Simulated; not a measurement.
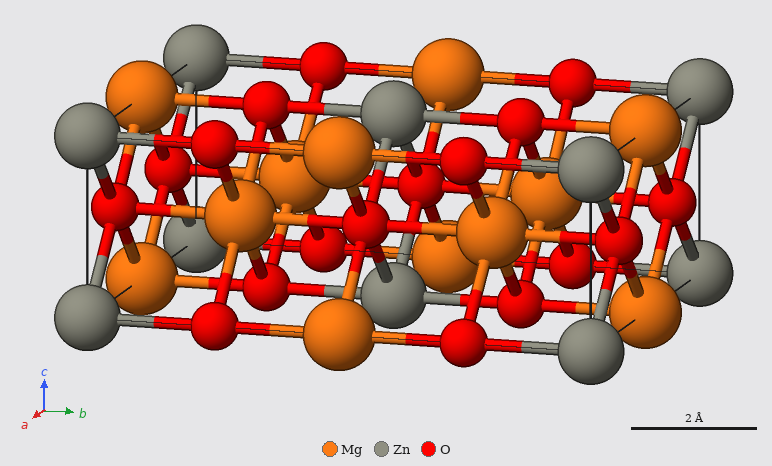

Ball-and-stick drawing of the structure, looking slightly off an axis. Thin lines show the conventional unit cell, with boundary atoms drawn in all their periodic places.

Mg₃ZnO₄, space group Cmmm (No. 65), a = 5.965 Å, b = 8.440 Å, c = 2.987 Å, α = 90.00°, β = 90.00°, γ = 90.00°. Its origin is a structure listed in the Materials Project. Earlier steps of the study, as a rule a relaxation of our own, may have changed the cell and positions, so they can lie some per cent off the listed ones. The program was used for an electronic-structure calculation on it.

This one geometry was computed with an electronic-structure code (DFT, plane waves, PAW) at four levels of theory: HSE06, r2SCAN, PBE and PBE0. It was relaxed beforehand with r2SCAN.

Question: Which level gives the highest pressure at this volume, and what does that say about its equilibrium volume?

Answer: Highest: PBE (6.2 GPa), which points to the largest equilibrium volume. Lowest, with the smallest volume: HSE06 (-0.1 GPa), r2SCAN (0.0 GPa) and PBE0 (0.0 GPa). Levels within 0.5 GPa of each other can't be told apart.

Question: How does the band gap change with the level of theory?

Answer: PBE: a gap of 3.45 eV, indirect; r2SCAN: a gap of 4.21 eV, indirect; HSE06: a gap of 5.29 eV, indirect; PBE0: a gap of 6.02 eV, indirect.

Question: Collect the results in a table.

Answer:
| level | cutoff (eV) | k-mesh of the run's cell | gap (eV) | pressure (GPa) |
| --- | --- | --- | --- | --- |
| HSE06 | 420 | 4×4×6 | 5.29 | -0.1 |
| r2SCAN | 500 | 6×6×8 | 4.21 | 0.0 |
| PBE | 420 | 6×6×8 | 3.45 | 6.2 |
| PBE0 | 420 | 4×4×6 | 6.02 | 0.0 |

Gaps are taken on the k-mesh, the band path or extra points of each run.

Wall time of the runs with 8 atoms in the input: PBE band structure, 8.7 s; r2SCAN single point, 14 s; HSE06 single point, 3.3 min; PBE0 single point, 3.4 min. They ran on 4 threads of Intel Xeon at 2.5 GHz (Skylake/Cascade Lake). Launch command: `dft run input.yaml --threads 4 --pin off --max-ram 6451MiB --backend cpu --events-out ev --progress --plain --runs-dir out`. This isn't a like-for-like benchmark. The hosts were shared, so the times are rough. The program was a development build.
